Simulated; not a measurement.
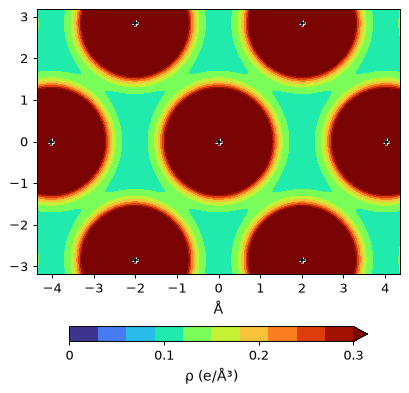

The valence charge density (pseudo) on a plane through atoms (crosses mark nuclei in the plane).

These are results of Kohn-Sham DFT of a periodic cell, PBEsol, built-in PAW, not measurements.

Candidates:
A. La, a = 4.02 Å, b = 4.02 Å, c = 4.02 Å, α = 90.00°, β = 90.00°, γ = 90.00°. Space group Im-3m; a structure from a database of computed crystals, not necessarily the ambient phase.
B. Ti₂GeC, a = 3.04 Å, b = 3.04 Å, c = 12.86 Å, α = 90.00°, β = 90.00°, γ = 120.00°. Space group P6₃/mmc; a structure from a database of computed crystals, not necessarily the ambient phase.

Q: Which system is this?

A: Candidate A: La on the (101̄) plane of the conventional cell, which holds La. La–La (3.48 Å): ρ at the midpoint is about 0.12 e/Å³.

Of two timed runs behind this (PBEsol cell relaxation), the shorter took 3.5 s of wall time and the longer 24 s, on 2 to 4 threads of Arm Neoverse V1. The hosts were shared, so the times are rough. The program was a development build.
